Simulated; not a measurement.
# GaS (P6_3/mmc): relaxation of cell and ions

What cell does GaS (P6_3/mmc) relax to? The task is a relaxation of cell and ions, for GaS (P6_3/mmc).

All numbers are computed with the Python package of the program. Level of theory: DFT PBEsol+D3(BJ), plane waves, PAW.

## (1) Starting point

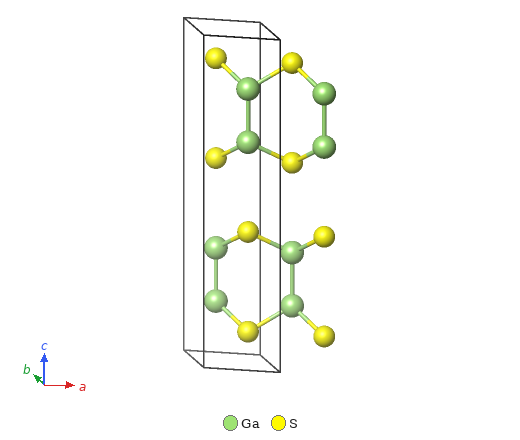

The structure that the script starts from, seen slightly off an axis (gallium green, sulfur yellow). 2×1×1 cells are drawn. Atoms on cell faces are repeated.

The script holds or builds the structure itself.

## (2) Script

Input file gas_vcrelax.py:

```python
"""Variable-cell relaxation of GaS."""

import json

import dft as az
import numpy as np

def edges_and_angles(cell):
    cell = np.asarray(cell)
    a, b, c = np.linalg.norm(cell, axis=1)
    cosines = cell[1] @ cell[2] / (b * c), cell[0] @ cell[2] / (a * c), cell[0] @ cell[1] / (a * b)
    return (a, b, c, *np.degrees(np.arccos(cosines)))


def main() -> None:
    lattice = az.Lattice.of(
        [3.585, 0.0, 0.0],
        [-1.7925, 3.104701, 0.0],
        [0.0, 0.0, 15.5],
    )
    sites = [
        ("Ga", [1 / 3, 2 / 3, 0.17]),
        ("Ga", [2 / 3, 1 / 3, 0.67]),
        ("Ga", [1 / 3, 2 / 3, 0.33]),
        ("Ga", [2 / 3, 1 / 3, 0.83]),
        ("S", [1 / 3, 2 / 3, 0.6]),
        ("S", [2 / 3, 1 / 3, 0.1]),
        ("S", [1 / 3, 2 / 3, 0.9]),
        ("S", [2 / 3, 1 / 3, 0.4]),
    ]
    system = az.Crystal(lattice=lattice)
    for symbol, position in sites:
        system = system.atom(symbol, position)

    # part of the cell is held
    job = (
        system.calculation()
        .kpoints(spacing=0.34)
        .occupations("fixed")
        .functional(az.Functional.PBESOL, dispersion="d3bj")
        .scf(tolerance=1e-07)
        .pseudopotentials("paw")
        .relax(force_tolerance=0.05, fix_cell=["c", "angles"])
    )
    res = job.run(threads=1, events_out="events.ndjson")
    with open("events.ndjson") as stream:
        events = [json.loads(line) for line in stream]
    steps = [e["data"] for e in events if e["event"] == "relax_step"]
    report = res.report
    for s in steps:
        flag = "" if s["accepted"] else "  (rejected)"
        print("step %2d  E = %.5f eV  largest force component = %.4f eV/A%s" % (s["step"], s["lagrangian_ev"], s["allowed_force_max_ev_ang"], flag))

    first, last = steps[0], steps[-1]
    symbols = [site.symbol for site in res.lattice.sites]
    print(f"energy gained {first['lagrangian_ev'] - last['lagrangian_ev']:.4f} eV in {len(steps) - 1} steps")
    for label, vectors in (("before", first["cell_ang"]), ("after", res.lattice.cell_ang)):
        print(label, "a b c (A) {:.4f} {:.4f} {:.4f}  angles {:.2f} {:.2f} {:.2f}".format(*edges_and_angles(vectors)), f" V = {abs(np.linalg.det(vectors)):.3f} A^3")
    print("final stress xx yy zz (GPa, compression positive):", np.round(np.diag(report["stress_gpa"]), 3) + 0.0)

    print("atom   start x y z (A)              end x y z (A)")
    for symbol, a, b in zip(symbols, first["positions_ang"], last["positions_ang"]):
        print(f"{symbol:3s}", " ".join(f"{v:8.4f}" for v in a), "  ", " ".join(f"{v:8.4f}" for v in b))

    print("relaxed fractional positions")
    for site in res.lattice.sites:
        print(f"  {site.symbol:2s}", " ".join(f"{v % 1:8.5f}" for v in np.round(site.position_frac, 5)))

    print("%-22s %14.5f eV" % ("F = E - TS", report["free_energy_ev"]))
    print("%-22s %14.5f eV" % ("E", report["internal_energy_ev"]))
    print("%-22s %14.5f eV" % ("Harris-Foulkes", report["harris_foulkes_ev"]))
    print("%-22s %14.5f eV" % ("Fermi level", report["fermi_energy_ev"]))


if __name__ == "__main__":
    main()
```

## (3) What the engine is handed

The engine receives this input:

```yaml
crystal:
  lattice:
    - [3.585, 0.0, 0.0]
    - [-1.7925, 3.104701, 0.0]
    - [0.0, 0.0, 15.5]
  atoms:
    - { symbol: Ga, position: [0.3333333333333333, 0.6666666666666666, 0.17] }
    - { symbol: Ga, position: [0.6666666666666666, 0.3333333333333333, 0.67] }
    - { symbol: Ga, position: [0.3333333333333333, 0.6666666666666666, 0.33] }
    - { symbol: Ga, position: [0.6666666666666666, 0.3333333333333333, 0.83] }
    - { symbol: S, position: [0.3333333333333333, 0.6666666666666666, 0.6] }
    - { symbol: S, position: [0.6666666666666666, 0.3333333333333333, 0.1] }
    - { symbol: S, position: [0.3333333333333333, 0.6666666666666666, 0.9] }
    - { symbol: S, position: [0.6666666666666666, 0.3333333333333333, 0.4] }
kpoints:
  mp_grid:
    kspacing: 0.34
hamiltonian:
  xc: pbesol
  dispersion: d3bj
  pseudopotentials:
    kind: paw
scf:
  convergence:
    dr2_threshold: 1.0e-07
  occupations:
    method: fixed
relax:
  f_tol: 0.05
  cell:
    fix: [c, angles]
```

## (4) The run

Command:

```sh
$ python gas_vcrelax.py
```

What it wrote:

```text
DeckWarning: basis.ecutwfc = 420 eV, auto-derived from the records' recommended cutoffs: set by Ga (normal level)
DeckWarning: crystal.symmetry: narrowed to the stabiliser of the fixed cell quantities (relax.cell.fix) — unitary ops 24 → 8. The narrowing is safe, since a smaller group never makes results wrong: the run goes on under it, on as many k-points as the starting group would need, or more. Excluded: 16 operations that would move a fixed cell quantity at a test strain (relax.cell.fix fixes c, alpha, beta, gamma). The cell can leave their symmetry as it relaxes.
DeckWarning: relax.cell: scf.convergence.dr2_threshold = 1e-7 eV (the SCF's general default) is looser than the 8e-10 eV advised for a relaxation that steers and ends on the stress (1e-10 eV for each atom of the cell: 8). What an SCF threshold leaves in a stress goes as its square root, and in the free energy as the threshold itself, and one threshold admits the most on a small cell: of the [...]
step  1  E = -18519.54157 eV  largest force component = 0.1982 eV/A
step  2  E = -18519.59207 eV  largest force component = 0.1515 eV/A
step  3  E = -18519.59673 eV  largest force component = 0.0305 eV/A
step  4  E = -18519.59687 eV  largest force component = 0.0026 eV/A
step  5  E = -18519.59598 eV  largest force component = 0.0026 eV/A
energy gained 0.0544 eV in 4 steps
before a b c (A) 3.5850 3.5850 15.5000  angles 90.00 90.00 120.00  V = 172.520 A^3
after a b c (A) 3.5291 3.5291 15.5000  angles 90.00 90.00 120.00  V = 167.183 A^3
final stress xx yy zz (GPa, compression positive): [ 0.002  0.002 -1.228]
atom   start x y z (A)              end x y z (A)
Ga    0.0000   2.0698   2.6350      0.0000   2.0375   2.6597
Ga    1.7925   1.0349  10.3850      1.7646   1.0188  10.4097
Ga    0.0000   2.0698   5.1150      0.0000   2.0375   5.0903
Ga    1.7925   1.0349  12.8650      1.7646   1.0188  12.8403
S     0.0000   2.0698   9.3000     -0.0000   2.0375   9.3087
S     1.7925   1.0349   1.5500      1.7646   1.0188   1.5587
S     0.0000   2.0698  13.9500     -0.0000   2.0375  13.9413
S     1.7925   1.0349   6.2000      1.7646   1.0188   6.1913
relaxed fractional positions
  Ga  0.33333  0.66667  0.17159
  Ga  0.66667  0.33333  0.67159
  Ga  0.33333  0.66667  0.32841
  Ga  0.66667  0.33333  0.82841
  S   0.33333  0.66667  0.60056
  S   0.66667  0.33333  0.10056
  S   0.33333  0.66667  0.89944
  S   0.66667  0.33333  0.39944
F = E - TS               -18519.59598 eV
E                        -18519.59598 eV
Harris-Foulkes           -18519.59598 eV
Fermi level                   6.52145 eV
```

(Warnings from the package without file and line, shortened.)

It took 51 s on 1 thread of Arm Neoverse V1, shared host; peak memory 0.56 GiB.

## (5) What the engine kept of the run

The report of the run holds:

```
                                                                  item         value
                                                     SCF cycles in all            29
                                                       k-points solved            26
                                                           plane waves          3261
                                                                 bands            46
                                                     valence electrons            76
                                                      free energy (eV)  -18519.59598
                                                      Fermi level (eV)         6.521
lowest empty less highest filled level on the mesh, by band count (eV)         1.543
                              pressure (GPa; positive when compressed)         -0.41
```

## (6) Path of the relaxation

Relaxation path:

```csv
step,energy from step 1 (eV/cell),largest force component (eV/Å),pressure (GPa),volume (Å³)
1,0.0000,0.1982,-2.65,172.52
2,-0.0505,0.1515,-0.87,166.95
3,-0.0552,0.0305,-0.43,167.31
4,-0.0553,0.0026,-0.41,167.18
5,-0.0544,0.0026,-0.41,167.18
```

Step 1 is the start. Step 5 repeats the geometry before it on a plane-wave basis chosen anew for that cell, so its energy need not be comparable with the rows above.

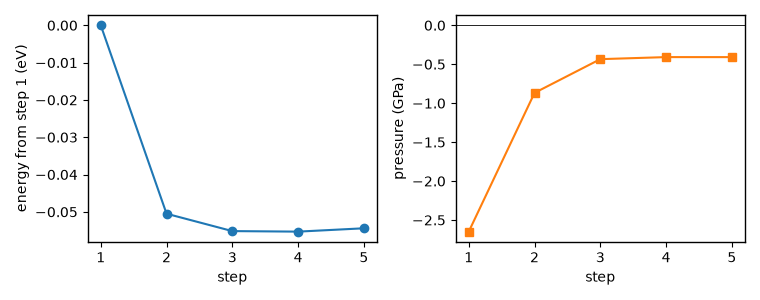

Energy and pressure along the relaxation.

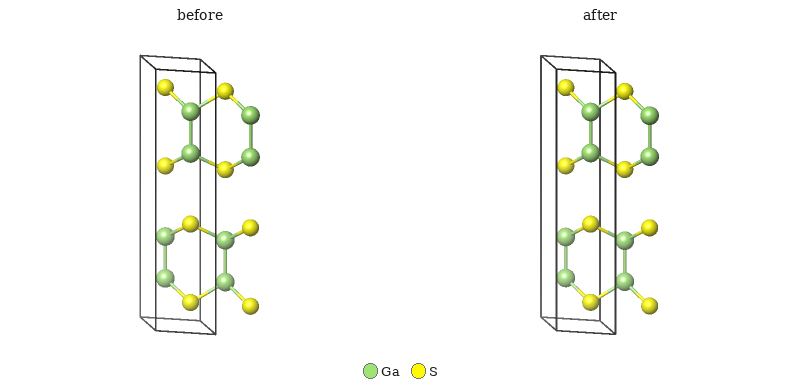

Before and after, at one scale. The change is too small to see at this scale.

|  | before | after | change |
| --- | --- | --- | --- |
| a (Å) | 3.585 | 3.529 | -1.6 % |
| b (Å) | 3.585 | 3.529 | -1.6 % |
| c (Å) | 15.500 | 15.500 | 0.0 % |
| volume (Å³/atom) | 21.57 | 20.90 | -3.1 % |
| shortest distance (Å) | 2.337 | 2.316 | -0.9 % |
| space group (0.01 Å) | P6_3/mmc | P6_3/mmc | same |

## (7) What came out

| quantity | value |
| --- | --- |
| free energy | -18519.5960 eV (-2314.9495 eV/atom) |
| moves of the relaxation | 3 |
| energy gained (ahead of the last change of basis) | 6.9 meV/atom |
| last largest force component | 0.0026 eV/Å |
| relaxed conventional cell | a = 3.529 Å, b = 3.529 Å, c = 15.500 Å, α = 90.00°, β = 90.00°, γ = 120.00° |
| space group at the end | P6_3/mmc |

In words: Over 3 moves the cell shrank by 3.1 % in volume, and the space group stayed P6_3/mmc. Reading the output:
- A total without «per atom» is that of the cell as typed.
- Part of the cell is held or a pressure is applied, so the end point needn't be the zero-pressure lattice.
- The Fermi level of a run with fixed occupations marks the highest occupied state on its mesh, not mid-gap.
- The zero of the levels is a convention of the potentials, so an absolute Fermi energy is no work function.
- Energies along a relaxation are free energies. Rows at an unchanged volume are solved on a plane-wave basis chosen afresh for that cell, so the energy jumps there and such rows are no steps of the walk.
